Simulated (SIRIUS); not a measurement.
# Energy of AlAu along an even scaling of the cell

System: AlAu (Pm-3m, 2 atoms in the cell).
Method: Kohn-Sham DFT of a periodic cell, PBEsol, dojo-sr-pbesol-0.4.1-standard, no spin polarisation (SIRIUS 7.10.0).

The 7 runs differ only in the geometry, by an even scaling of the cell at fixed fractional positions. The structure derives from a Materials Project entry.

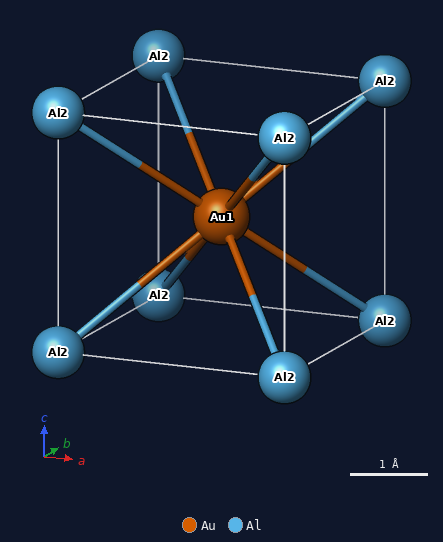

Figure 1. The structure of run 4 (ball-and-stick view of the cell of the calculation, seen slightly off an axis; atoms are numbered from 1 in the order of the input).

### Input of run 4
```
{
  "control": {
    "processing_unit": "cpu",
    "verbosity": 2,
    "num_bands_to_print": 19,
    "print_forces": true,
    "print_stress": true
  },
  "parameters": {
    "electronic_structure_method": "pseudopotential",
    "xc_functionals": ["XC_GGA_X_PBE_SOL", "XC_GGA_C_PBE_SOL"],
    "gk_cutoff": 8.8,
    "pw_cutoff": 17.6,
    "ngridk": [8, 8, 8],
    "shiftk": [0, 0, 0],
    "smearing": "fermi_dirac",
    "smearing_width": 0.0018374661,
    "num_bands": 19,
    "num_mag_dims": 0,
    "num_dft_iter": 100,
    "energy_tol": 1e-08,
    "density_tol": 1e-06
  },
  "iterative_solver": {
    "type": "davidson",
    "min_tolerance": 1e-09,
    "tolerance_scale": [0.1, 0.25]
  },
  "mixer": {
    "type": "anderson",
    "beta": 0.7,
    "max_history": 8
  },
  "settings": {
    "tol_ne": 1e-10,
    "pseudo_grid_cutoff": 6.5
  },
  "unit_cell": {
    "lattice_vectors": [
      [1.0, 0.0, 0.0],
      [0.0, 1.0, 0.0],
      [0.0, 0.0, 1.0]
    ],
    "lattice_vectors_scale": 6.0923674217,
    "atom_coordinate_units": "lattice",
    "atom_types": ["Au", "Al"],
    "atom_files": {
      "Au": "Au.json",
      "Al": "Al.json"
    },
    "atoms": {
      "Au": [
        [0.5, 0.5, 0.5]
      ],
      "Al": [
        [0.0, 0.0, 0.0]
      ]
    }
  }
}
```

Command:
```bash
upf_to_json Au.upf
upf_to_json Al.upf
OMP_NUM_THREADS=1 sirius.scf --input=sirius.json --output=out.json --task=0
```

Run 3 has the same physical settings and fractional positions; its lattice vectors (Å) are:
```
   3.202304    0.000000    0.000000
   0.000000    3.202304    0.000000
   0.000000    0.000000    3.202304
```

### Results, with one run withheld

```tsv
run	volume per atom (Å³)	free energy per atom, from the lowest run given (meV)	pressure (GPa)
1	15.749	1.22	1.99
2	16.084	0.00	−0.79
3	16.419	?	?
4	16.755	13.33	−5.39
5	17.090	26.55	−7.21
6	17.425	43.23	−8.71
7	17.760	62.83	−10.02
```

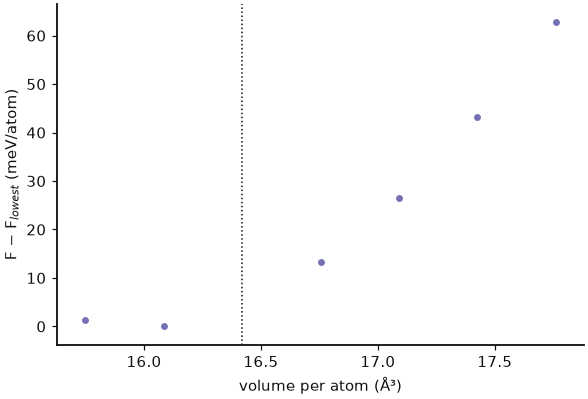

Figure 2. Free energy per atom of the runs given; the dotted line marks run 3.

Estimate the energy of run 3 from the others.

A cubic polynomial in V^(−2/3) (the Birch–Murnaghan form), fitted to the 6 runs given, misses them by at most 0.04 meV per atom. With x = V^(−2/3) − 0.15254 Å⁻², it reads F = 14.396 − 5713.5 x + 5.3533e+05 x² + 4.1398e+06 x³ (meV per atom). At run 3 it gives 4.27 meV per atom, and the run itself gives 4.26. The slope of the fit gives a pressure −dF/dV of −3.25 GPa there, and the run prints −3.25 GPa. The fit has its minimum at 15.986 Å³ per atom, where V d²F/dV² gives 132 GPa: the bulk modulus at this level, since symmetry fixes the shape and the positions.

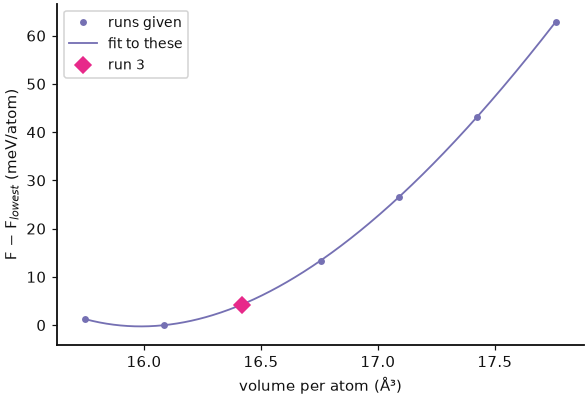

Figure 3. The fit and the withheld run.

### Some lines of the output (run 3)
```
[...]
[find] Free energy (E-TS)             :    -149.76266704 (Ha),    -299.52533408 (Ry)
[find] Efermi                         :       0.57021789
[find] Total energy                   :    -149.76241689 (Ha),    -299.52483377 (Ry)
[find] Free energy (E-TS)             :    -149.76266708 (Ha),    -299.52533417 (Ry)
[find] Efermi                         :       0.57021489
[find] Total energy                   :    -149.76241692 (Ha),    -299.52483383 (Ry)
[find] Free energy (E-TS)             :    -149.76266709 (Ha),    -299.52533418 (Ry)
[find] Efermi                         :       0.57021777
[find] Total energy                   :    -149.76241691 (Ha),    -299.52483382 (Ry)
[find] Efermi                         :       0.57021599
[find] Total energy                   :    -149.76241691 (Ha),    -299.52483381 (Ry)
[find] Efermi                         :       0.57021567
[find] Efermi                         :       0.57021572
[find] Efermi                         :       0.57021571
```

Notes: Spin–orbit coupling is left out, which matters for Au.

Cost: 7 timed runs behind this (PBEsol single point; inputs of 2 atoms) needed 35 to 46 s of wall time each (median 42 s), on one thread of Arm Neoverse V1. The hosts were shared with other jobs, which can slow a run.
